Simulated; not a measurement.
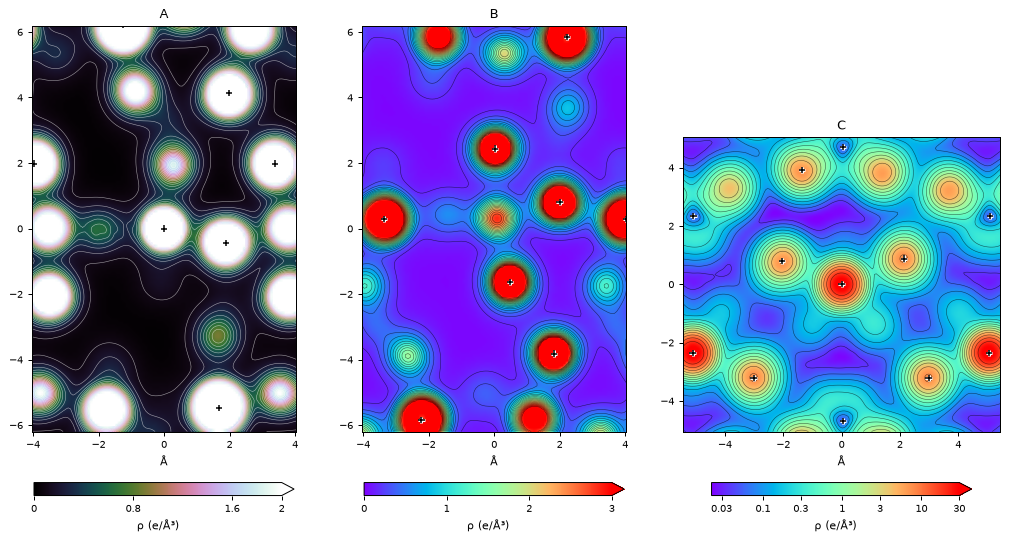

The valence electron density of 3 systems, each on a plane through atoms (crosses mark nuclei in the plane).

Computed with DFT PBE, scalar-relativistic, plane waves, PAW.

System 1: ZrO₂, the (110) plane of the calculation cell. Space group P2₁/c; a cell that goes back to a database of computed crystals (as listed there, or changed since), not necessarily the ambient phase.

```
Zr O
1.0
    -4.29744    0.00000   -5.29176
     5.18957    5.24208   -0.01199
     5.18957   -5.24208   -0.01199
Zr O
8 16
Direct
  0.21003 0.44524 0.48903
  0.21003 0.94524 0.98903
  0.71003 0.48903 0.94524
  0.71003 0.98903 0.44524
  0.28997 0.01097 0.55476
  0.28997 0.51097 0.05476
  0.78997 0.05476 0.01097
  0.78997 0.55476 0.51097
  0.15000 0.69432 0.52067
  0.15000 0.19432 0.02067
  0.65000 0.02067 0.69432
  0.65000 0.52067 0.19432
  0.97553 0.39065 0.13390
  0.97553 0.89065 0.63390
  0.52447 0.36610 0.60935
  0.52447 0.86610 0.10935
  0.47553 0.13390 0.89065
  0.47553 0.63390 0.39065
  0.02447 0.10935 0.36610
  0.02447 0.60935 0.86610
  0.35000 0.47933 0.80568
  0.35000 0.97933 0.30568
  0.85000 0.80568 0.97933
  0.85000 0.30568 0.47933
```

System 2: Zr₇GaO₁₆ (cell with a defect), the (101) plane of the calculation cell. Spin-polarised.

System 3: Hf₅Si₆O₂₄ (cell charge −1, with a compensating background) (cell with a defect), the (110) plane of the calculation cell. Spin-polarised.

```xyz
35
Lattice="6.6449 0.0000 0.0000 0.0000 -6.6449 0.0000 -3.3225 3.3225 -9.0224" Properties=species:S:1:pos:R:3 pbc="T T T"
Hf   -0.0003   -0.0034   -6.0037
Hf    3.3221   -3.3261   -3.0239
Hf   -0.0003   -3.3259   -4.5138
Hf    3.3221   -0.0035   -1.5168
Hf    3.3221   -0.0037   -7.5106
Si    3.3221   -0.0036   -4.5138
Si   -0.0003   -3.3262   -1.5654
Si   -0.0003   -3.3260   -7.4621
Si   -0.0004   -0.0034   -2.9916
Si    3.3221   -3.3260   -0.0025
Si    3.3221   -3.3261   -6.0360
O     3.3217    1.9917   -6.9341
O    -0.0003   -1.2299   -4.1052
O     3.3222   -4.5333   -1.1129
O     4.5664   -0.0035   -5.5698
O     1.2230   -3.3260   -2.6331
O     1.1114   -3.3265   -8.6456
O     2.0778   -0.0036   -5.5698
O     5.4211   -3.3261   -2.6330
O    -1.1120   -3.3259   -8.6456
O    -0.0004    1.2230   -4.1052
O     3.3220   -2.1187   -1.1129
O     3.3224   -1.9989   -6.9339
O     2.0956   -3.3259   -4.9224
O     5.3173   -0.0037   -2.0936
O    -1.2075   -0.0035   -7.9146
O     3.3220    1.2408   -3.4578
O    -0.0001   -2.2145   -0.3820
O    -0.0002   -2.1026   -6.3945
O     3.3221   -1.2479   -3.4579
O    -0.0002   -4.4379   -0.3820
O    -0.0004    2.0956   -6.3945
O     1.3268   -0.0032   -2.0935
O     1.2070   -0.0035   -7.9146
O     4.5486   -3.3262   -4.9223
```

Q: Match each panel to its system.

A: Panel A is system 2, Zr₇GaO₁₆: the plane holds Ga, Zr and O. Ga–O (1.94 Å): ρ at the midpoint is about 0.68 e/Å³. Panel B is system 1, ZrO₂: the plane holds Zr and O. Zr–O (2.08 Å): the density is about 0.7 e/Å³ at the midpoint. Panel C is system 3, Hf₅Si₆O₂₄: the plane holds Hf, Si and O. Si–O (1.62 Å): ρ at the midpoint is about 1.2 e/Å³.

Wall-clock times: PBE single point (24 atoms), 2.2 s; PBE relaxation (2 runs, 24 to 35 atoms), 72 s to 2.4 min each. They ran on 8 threads of Arm Neoverse V1 or Arm Neoverse V2. Launch command: `dft run input.yaml --threads 8 --pin off --max-ram 16384MiB --backend cpu --events-out ev --progress --plain --runs-dir out`. The times give a sense of scale, and aren't a controlled comparison. The hosts were shared with other jobs. The program was a development build.
